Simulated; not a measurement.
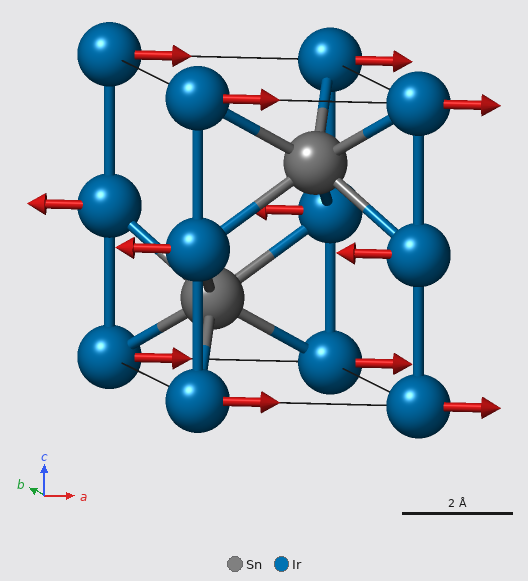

The lowest optical mode of a crystal of SnIr, space group P6₃/mmc (No. 194), at the zone centre. The red arrows are the displacements of the atoms (eigenvector over the root of the mass), of arbitrary overall length and sign. Style: ball-and-stick. Shown: the cell of the calculation, slightly off an axis.

Level of theory: DFT PBE, scalar-relativistic, plane waves, PAW. Set-up: plane-wave cutoff 420 eV; k-point mesh 12 × 12 × 8; occupations fermi dirac; smearing width 0.15 eV; no spin polarisation.

The frequencies depend somewhat on the k-mesh and the smearing.

> Is this crystal at a minimum with respect to the drawn distortion?

Yes: this softest mode has a real frequency, and so have all others here. That speaks for this wave vector alone: the rest of the zone isn't judged here. This is the E₂u mode (doubly degenerate; one member of the set is drawn) at 11.8 meV, the lowest optical level, silent by symmetry (neither infrared- nor Raman-active). The Sn atoms stay at rest; atoms of one kind move against one another, with no net shift of their sublattice.

The PBE phonon run behind this needed 26 min of wall time on one thread of Arm Neoverse V2, with a peak memory of 1.8 GiB. Launch command: `dft run input.yaml --threads 1 --pin off --max-ram 2560MiB --backend cpu --events-out ev --progress --plain --runs-dir out`. The host was shared, and the program was a development build.
